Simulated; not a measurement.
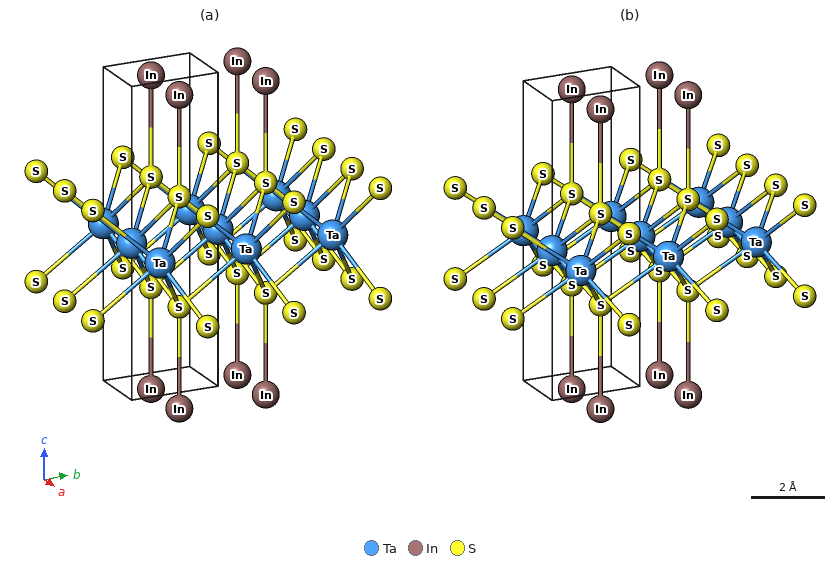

Left: a symmetric starting cell of TaInS2. Right: the same structure after one change, at the same scale. A ball-and-stick model of the cell of the calculation, repeated 2 × 2 × 1 with one cell outlined, seen slightly off an axis.

Level of theory: DFT PBEsol, scalar-relativistic, plane waves, PAW. Settings: plane-wave cutoff 420 eV; k-point mesh 15 × 15 × 6; occupations gaussian; smearing width 0.1 eV; no spin polarisation.

What was changed?

Answer. The cell is strained by −4.4 % along c and +1.6 % across it (volume −1.5 %) and the S atoms are displaced by 0.20 Å relative to the cell. No relaxation follows. The starting cell wasn't computed here and needn't be at equilibrium, so pressure and forces aren't due to the change alone.

What does the change do?

Answer. The pressure is 12.7 GPa (not all of it need come from the change, since the unchanged cell can be under pressure at this level too). The principal stresses (compression positive) are 21.8 GPa along c and 8.2 GPa across it. The largest forces, 5.1 eV/Å, act on 2 S atoms of the calculation's cell. The forces point straight back along the displacements (cosine −1.00). Some distances before and after: S–Ta 2.465 → 2.328 Å, In–S 2.862 → 2.937 Å. The space group stays P-6m2 (No. 187).

Time and hardware: the PBEsol single point behind this (4 atoms in its input) took 15 s of wall time on one thread (processor not recorded). The program was a development build.
